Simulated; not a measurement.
Al3Pt2

```
Al Pt
1.0
     0.00000    7.20039    0.00000
    -4.15715    0.00000    0.00000
     0.00000    0.00000    5.30016
Al Pt
6 4
Direct
  0.47949 0.50000 0.00000
  0.97949 0.00000 0.00000
  0.33633 0.00000 0.64654
  0.83633 0.50000 0.64654
  0.16966 0.50000 0.35346
  0.66966 0.00000 0.35346
  0.33434 0.00000 0.16447
  0.83434 0.50000 0.16447
  0.16767 0.50000 0.83553
  0.66767 0.00000 0.83553
```

Space group Cm; a structure from a database of computed crystals, not necessarily the ambient phase; changed on purpose from its base cell (mode 14 frozen in at -0.149 Å, strain +e along z and -e/2 along x and y +0.0233); not relaxed (largest force 1.8 eV/Å); computed without spin polarisation.

These are results of DFT PBEsol, scalar-relativistic, plane waves, PAW, not measurements.

### Predict the valence pseudo-density and electron localisation function between the atoms.

Al–Pt (2.41 Å): ρ is about 0.55 e/Å³ halfway; the ELF is about 0.45 at the midpoint.
Al–Pt (2.56 Å): ρ is about 0.46 e/Å³ halfway; the ELF is about 0.50 at the midpoint.
Al–Pt (2.70 Å): ρ at the midpoint is about 0.34 e/Å³; the ELF is about 0.45 at the midpoint.

### Metal or insulator at this level of theory?

It has no gap at the Fermi level in this calculation.

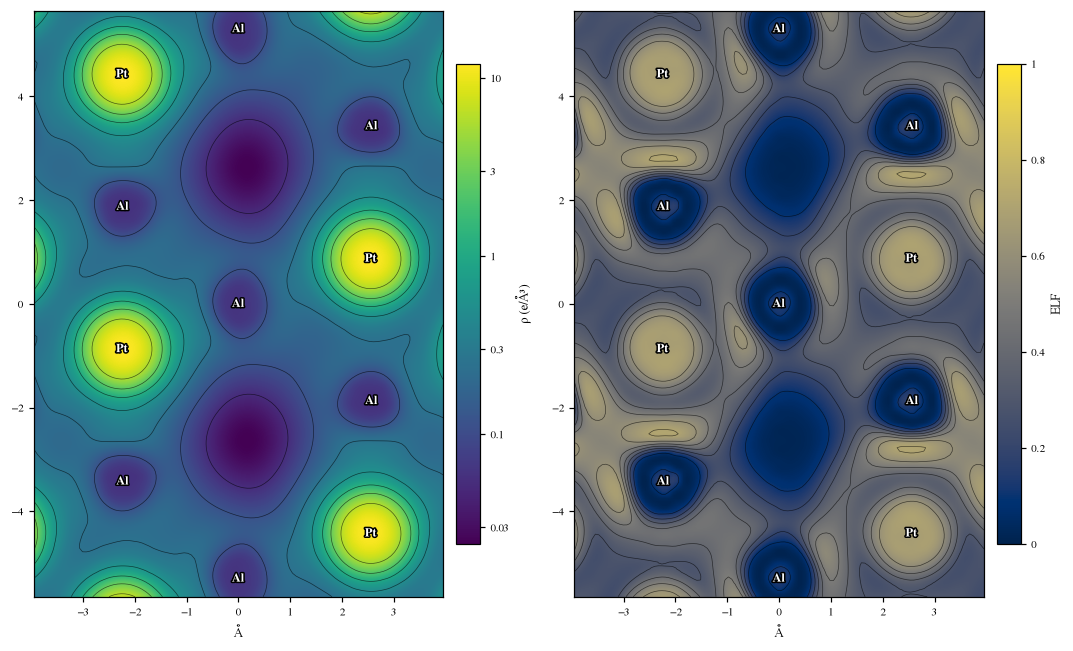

Computed valence pseudo-density and electron localisation function on the (010) plane of the conventional cell, in this order. 

In a PAW calculation such maps are meaningful between the atoms, not at the nuclei.

Time and hardware: the PBEsol single point behind this (5 atoms in its input) took 21 s of wall time on 4 threads of Arm Neoverse V2, with a peak memory of 0.76 GiB. The command was `dft run input.yaml --threads 4 --pin off --max-ram 8192MiB --backend cpu --events-out ev --progress --plain --runs-dir out`. The host was shared, and the program was a development build.
